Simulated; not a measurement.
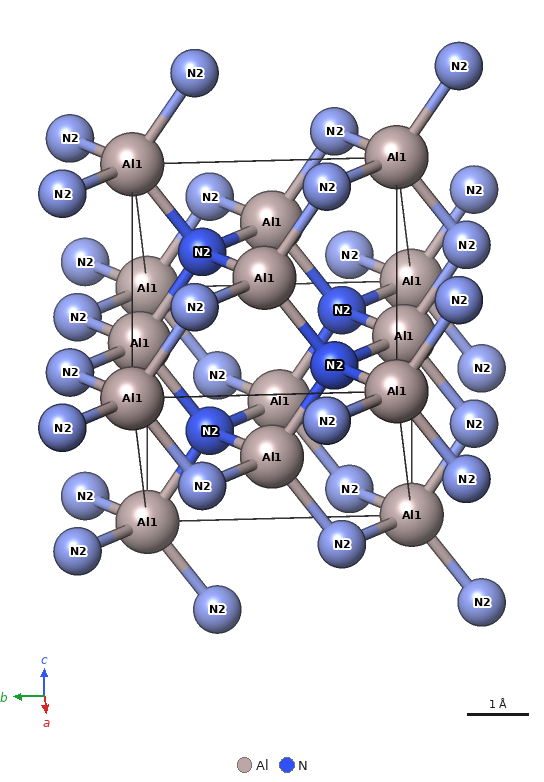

The structure as given in the input (ball-and-stick view of the cell 4 times as large as that of the calculation, set on its symmetry axes, seen at an oblique angle; neighbours outside the cell are drawn fainter; atoms are numbered from 1 in the order of the input). Near neighbours in the crystal (not all of them lie inside the picture): Al has 4 N at 1.91 Å; N has 4 Al at 1.91 Å.

## From AlN to BN

System: AlN (2 atoms in the cell).
Method of the first run: DFT PBE, scalar-relativistic, plane waves, PAW, no spin polarisation.
System of the second run: BN (2 atoms in the cell).

On the first run: The structure was made by swapping elements on the sites of another compound; it need not be a known phase. On the second run: The structure was made by swapping elements on the sites of another compound; it need not be a known phase. It belongs to a series of runs on one base structure; here: Ga -> B on all its sites, cell and atoms relaxed. Text and figures count atoms from 1; the logs count them from 0 in places.

**The input, the first run**
```yaml
crystal:
  lattice:
    - [0.0, 2.2029862396, 2.2029862396]
    - [2.2029862396, 0.0, 2.2029862396]
    - [2.2029862396, 2.2029862396, 0.0]
  atoms:
    - { symbol: Al, position: [0.0, 0.0, 0.0] }
    - { symbol: "N", position: [0.75, 0.75, 0.75] }
basis:
  ecutwfc: 420
kpoints:
  mp_grid: { grid: [10, 10, 10] }
hamiltonian:
  xc: pbe
scf:
  occupations: { method: gaussian, width: 0.02 }
output:
  forces: true
  stress: true
  eigenvalues: true
relax:
  adjacent_minimum: "off"
  f_tol: 0.01
  max_steps: 60
  cell: { stress_tol: 0.1 }
```

Command:
```bash
dft run input.yaml --threads 1 --pin off --max-ram 2560MiB --backend cpu --events-out ev --progress --plain --runs-dir out
```

Hardware: 1 thread of Intel Xeon @ 2.50GHz (Skylake/Cascade Lake), 32 GiB of memory available, shared host.

**Output, shortened to warnings, some set-up lines, iterations and results (the first run)**
```
Basis set: ecut = 420 eV, 411 PW (Γ), exchange–correlation on 48×48×48 points (8 copies of the dense FFT grid, shifted against one another)
Symmetry: 24 space group operations
k-points: 47 of 1000 (time reversal used)
Initial density: superposition of atomic densities (neutral atoms: chi_scale 0, normalization atom), corrected by the library's trained network
[...]
SCF iter   1: F=—  HF=-924.210862 eV  |F-HF|=—  |Δ(HF+E_count)|=         —  Δρ=7.05e-4  dr2=3.78e-5  ethr=1.77e-3  ⟨swp⟩=5.0  Hψ=2783  notcnv=0
SCF iter   2: F=—  HF=-924.211011 eV  |F-HF|=—  |Δ(HF+E_count)|=   1.49e-4  Δρ=3.37e-4  dr2=8.74e-6  ethr=4.72e-7  ⟨swp⟩=2.5  Hψ=972  notcnv=0
SCF iter   3: F=—  HF=-924.211046 eV  |F-HF|=—  |Δ(HF+E_count)|=   3.47e-5  Δρ=1.78e-4  dr2=4.65e-6  ethr=1.09e-7  ⟨swp⟩=2.0  Hψ=564  notcnv=0
SCF iter   4: F=-924.211047 eV  HF=-924.211047 eV  |F-HF|=1.29e-7  |Δ(HF+E_count)|=   9.56e-7  Δρ=2.19e-5  dr2=3.11e-8  ethr=5.81e-8  ⟨swp⟩=2.5  Hψ=546  notcnv=0
SCF iter   5: F=-924.211047 eV  HF=-924.211047 eV  |F-HF|=1.89e-9  |Δ(HF+E_count)|=   1.34e-7  Δρ=3.27e-6  dr2=8.29e-10  ethr=3.89e-10  ⟨swp⟩=2.1  Hψ=542  notcnv=0
[... 15 lines ...]
SCF iter   2: F=—  HF=-924.211093 eV  |F-HF|=—  |Δ(HF+E_count)|=   5.36e-5  Δρ=5.03e-6  dr2=1.36e-9  ethr=5.49e-11  ⟨swp⟩=2.0  Hψ=564  notcnv=0
SCF iter   3: F=—  HF=-924.211093 eV  |F-HF|=—  |Δ(HF+E_count)|=   2.81e-9  Δρ=2.18e-6  dr2=2.02e-10  ethr=1.70e-11  ⟨swp⟩=2.1  Hψ=567  notcnv=0
SCF iter   4: F=-924.211093 eV  HF=-924.211093 eV  |F-HF|=2.16e-11  |Δ(HF+E_count)|=  6.28e-10  Δρ=5.08e-7  dr2=3.52e-11  ethr=1.00e-12  ⟨swp⟩=4.0  Hψ=1140  notcnv=0
SCF 4 converged in 4 iterations: F = -924.211093 eV  dr2 = 3.52e-11
relax step   4: F+E_penalty+E_count = -924.21109332 eV  Δ(F+E_penalty+E_count) = +1.194e-4 eV  max|allowed force component| = 1.133e-16 eV/Å  Δτ_max = 0.0000 Å  P = -0.006 …
basis re-selected at this cell: Δ(F+E_penalty+E_count) = +1.194e-4 eV, ΔP = -0.009 GPa vs the last step (what re-selecting the basis moved, of the pressure what is left beyond the Pulay correction that the steps carried, after the strain that the cell walked since its last selection, with what the …
SCF converged after 4 iterations
Free energy (F): -924.211093 eV
Harris-Foulkes:  -924.211093 eV  (|F-HF|=2.16e-11)
Internal energy: -924.211093 eV  (E = F + TS)
E sigma→0 (E₀):  -924.211093 eV
Fermi energy:    8.377269 eV
--- Per-component energies (eV) ---
  E_band       = 13.735675
  E_kinetic    = 158.446322
  E_local      = -225.002903  (includes V_loc(G=0)·N_el)
  E_nonlocal   = 55.302394
  E_hartree    = 77.848358
  E_xc         = -101.542937
  E_vxc        = -107.578777  (∫ρ·V_xc dr)
  E_paw        = -595.033685  (= ΣΔE_a)
  E_vpaw       = -23.128087  (= ΣTr[D̂ρ^β])
  E_aug_tail   = 0.000097  (compensation charges beyond the density's cutoff)
  E_ewald      = -294.228740
  E_smearing   = -0.000000  (= −TS)
  E_closure    = 0.000000  (closes the sum)
  Σ components = -924.211093   (vs F -924.211093, Δ=0.00e0)
--- Forces (eV/Å), atoms counted from 1 ---
  atom   1  Al    -0.00000000     0.00000000     0.00000000
  atom   2  N     -0.00000000    -0.00000000    -0.00000000
  max |Σ_I F_I| component: 8.79e-17 eV/Å
--- Stress (GPa, compression-positive) ---
       -0.006321       0.000000      -0.000000
        0.000000      -0.006321       0.000000
        0.000000       0.000000      -0.006321
  P = ⅓ Tr σ = -0.0063 GPa (-0.063 kbar)
--- Relaxed structure (3 steps of the walk, 3 accepted, 1 SCFs on fresh bases) ---
  F+E_penalty+E_count = -924.21109332 eV   max|allowed force component| = 1.133e-16 eV/Å   (the final SCF, on the basis selected at the relaxed cell)
  cell:  # Å, volume = 21.3431 Å³
    - [2.643224242064587e-34, 2.201621274954602, 2.201621274954602]
    - [2.201621274954602, 1.8024878566368147e-33, 2.201621274954602]
    - [2.201621274954602, 2.201621274954602, 3.085884687422392e-33]
  atoms:
    - { symbol: Al, position: [2.269826359299381e-34, -2.6249847465117216e-34, -2.9118434438755345e-34] }
    - { symbol: N, position: [0.75, 0.75, 0.75] }
```

The input of the second run differs as follows (lines with − go, lines with + come):
```diff
-    - [0.0, 2.2029862396, 2.2029862396]
-    - [2.2029862396, 0.0, 2.2029862396]
-    - [2.2029862396, 2.2029862396, 0.0]
+    - [0.0, 1.8123137455, 1.8123137455]
+    - [1.8123137455, 0.0, 1.8123137455]
+    - [1.8123137455, 1.8123137455, 0.0]
-    - { symbol: Al, position: [0.0, 0.0, 0.0] }
+    - { symbol: B, position: [0.0, 0.0, 0.0] }
-  mp_grid: { grid: [10, 10, 10] }
+  mp_grid: { grid: [12, 12, 12] }
+  write_density: true
+  write_potential: true
+  elf: true
+  volumetric_format: npy
```

Predict how the results change.

The total energies belong to different systems, so their difference says nothing on which is more stable or more accurate. The gap on the mesh goes from 3.31 to 4.46 eV. The volume per atom goes from 10.67 to 5.95 Å³. The SCF takes 8 iterations over all geometry steps against 17. The irreducible k-points go from 47 to 72. On the same kind of shared host the second run took about 0.43 times as long.

**Output, shortened to warnings, some set-up lines, iterations and results (the second run)**
```
Basis set: ecut = 420 eV, 259 PW (Γ), exchange–correlation on 36×36×36 points (8 copies of the dense FFT grid, shifted against one another)
Symmetry: 24 space group operations
k-points: 72 of 1728 (time reversal used)
Initial density: superposition of atomic densities (neutral atoms: chi_scale 0, normalization atom), corrected by the library's trained network
[...]
SCF iter   1: F=—  HF=-542.275509 eV  |F-HF|=—  |Δ(HF+E_count)|=         —  Δρ=1.59e-3  dr2=1.63e-4  ethr=1.77e-3  ⟨swp⟩=4.9  Hψ=3725  notcnv=0
SCF iter   2: F=—  HF=-542.275633 eV  |F-HF|=—  |Δ(HF+E_count)|=   1.24e-4  Δρ=8.32e-4  dr2=2.33e-5  ethr=2.04e-6  ⟨swp⟩=2.1  Hψ=1432  notcnv=0
SCF iter   3: F=—  HF=-542.275676 eV  |F-HF|=—  |Δ(HF+E_count)|=   4.31e-5  Δρ=3.71e-4  dr2=5.64e-6  ethr=2.92e-7  ⟨swp⟩=2.1  Hψ=823  notcnv=0
SCF iter   4: F=-542.275690 eV  HF=-542.275690 eV  |F-HF|=1.62e-8  |Δ(HF+E_count)|=   1.42e-5  Δρ=2.41e-5  dr2=2.17e-8  ethr=7.05e-8  ⟨swp⟩=2.4  Hψ=842  notcnv=0
SCF iter   5: F=-542.275690 eV  HF=-542.275690 eV  |F-HF|=5.00e-9  |Δ(HF+E_count)|=   1.54e-8  Δρ=9.00e-6  dr2=2.50e-9  ethr=2.72e-10  ⟨swp⟩=1.9  Hψ=706  notcnv=0
SCF iter   6: F=-542.275690 eV  HF=-542.275690 eV  |F-HF|=1.00e-11  |Δ(HF+E_count)|=   5.63e-9  Δρ=4.55e-7  dr2=1.07e-11  ethr=3.13e-11  ⟨swp⟩=4.3  Hψ=2562  notcnv=0
SCF 1 converged in 6 iterations: F = -542.275690 eV  dr2 = 1.07e-11
relax step   1: F+E_penalty+E_count = -542.27569028 eV  Δ(F+E_penalty+E_count) = +0.000e0 eV  max|allowed force component| = 4.163e-16 eV/Å  Δτ_max = 0.0000 Å  P = +0.011 GPa …
SCF iter   1: F=—  HF=-542.275687 eV  |F-HF|=—  |Δ(HF+E_count)|=         —  Δρ=7.11e-7  dr2=3.50e-11  ethr=6.92e-9  ⟨swp⟩=3.0  Hψ=5549  notcnv=0
SCF iter   2: F=-542.275690 eV  HF=-542.275690 eV  |F-HF|=9.21e-12  |Δ(HF+E_count)|=   3.18e-6  Δρ=4.43e-7  dr2=1.69e-11  ethr=1.00e-12  ⟨swp⟩=7.3  Hψ=3254  notcnv=0
SCF 2 converged in 2 iterations: F = -542.275690 eV  dr2 = 1.69e-11
relax step   2: F+E_penalty+E_count = -542.27569028 eV  Δ(F+E_penalty+E_count) = +3.865e-12 eV  max|allowed force component| = 3.007e-16 eV/Å  Δτ_max = 0.0000 Å  P = +0.011 …
basis re-selected at this cell: Δ(F+E_penalty+E_count) = +3.865e-12 eV, ΔP = -0.000 GPa vs the last step (what re-selecting the basis moved, of the pressure what is left beyond the Pulay correction that the steps carried, after the strain that the cell walked since its last selection, with what the …
SCF converged after 2 iterations
Free energy (F): -542.275690 eV
Harris-Foulkes:  -542.275690 eV  (|F-HF|=9.21e-12)
Internal energy: -542.275690 eV  (E = F + TS)
E sigma→0 (E₀):  -542.275690 eV
Fermi energy:    13.283077 eV
--- Per-component energies (eV) ---
  E_band       = 25.738855
  E_kinetic    = 185.147426
  E_local      = -176.085190  (includes V_loc(G=0)·N_el)
  E_nonlocal   = 56.514940
  E_hartree    = 49.315547
  E_xc         = -93.331243
  E_vxc        = -116.078891  (∫ρ·V_xc dr)
  E_paw        = -206.404541  (= ΣΔE_a)
  E_vpaw       = -22.390579  (= ΣTr[D̂ρ^β])
  E_aug_tail   = 0.000103  (compensation charges beyond the density's cutoff)
  E_ewald      = -357.432732
  E_smearing   = -0.000000  (= −TS)
  E_closure    = -0.000000  (closes the sum)
  Σ components = -542.275690   (vs F -542.275690, Δ=0.00e0)
--- Forces (eV/Å), atoms counted from 1 ---
  atom   1  B     -0.00000000     0.00000000     0.00000000
  atom   2  N      0.00000000     0.00000000     0.00000000
  max |Σ_I F_I| component: 4.35e-16 eV/Å
--- Stress (GPa, compression-positive) ---
        0.010776       0.000000      -0.000000
        0.000000       0.010776       0.000000
       -0.000000       0.000000       0.010776
  P = ⅓ Tr σ = 0.0108 GPa (0.108 kbar)
--- Relaxed structure (1 steps of the walk, 1 accepted, 1 SCFs on fresh bases) ---
  F+E_penalty+E_count = -542.27569028 eV   max|allowed force component| = 3.007e-16 eV/Å   (the final SCF, on the basis selected at the relaxed cell)
  cell:  # Å, volume = 11.9050 Å³
    - [0.0, 1.8123137455, 1.8123137455]
    - [1.8123137455, 0.0, 1.8123137455]
    - [1.8123137455, 1.8123137455, 0.0]
  atoms:
    - { symbol: B, position: [0.0, 0.0, 0.0] }
    - { symbol: N, position: [0.7500000000000001, 0.7500000000000001, 0.7500000000000001] }
```

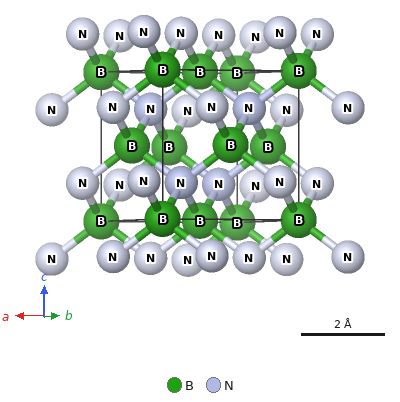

The input structure of the second run (ball-and-stick view of the cell 4 times as large as that of the calculation, set on its symmetry axes, seen at an oblique angle; neighbours outside the cell are drawn fainter).

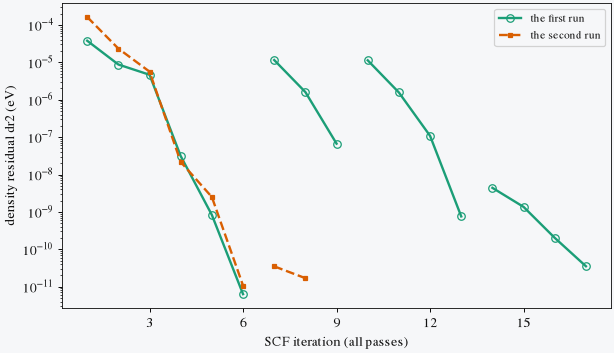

Convergence of the two runs: density residual dr2 against the SCF iteration. A break in a curve parts two SCF passes. The first run takes 17 iterations in all, and the second run takes 8.

**The two runs side by side**

```tsv
quantity	the first run	the second run
outcome	converged	converged
free energy per atom (eV)	−462.1055	−271.1378
gap on the mesh (eV)	3.31	4.46
pressure (GPa)	−0.01	0.01
volume per atom (Å³)	10.67	5.95
largest force (eV/Å)	0.000	0.000
SCF iterations	17	8
irreducible k-points	47	72
wall time (shared host)	6.1 s	2.6 s
```
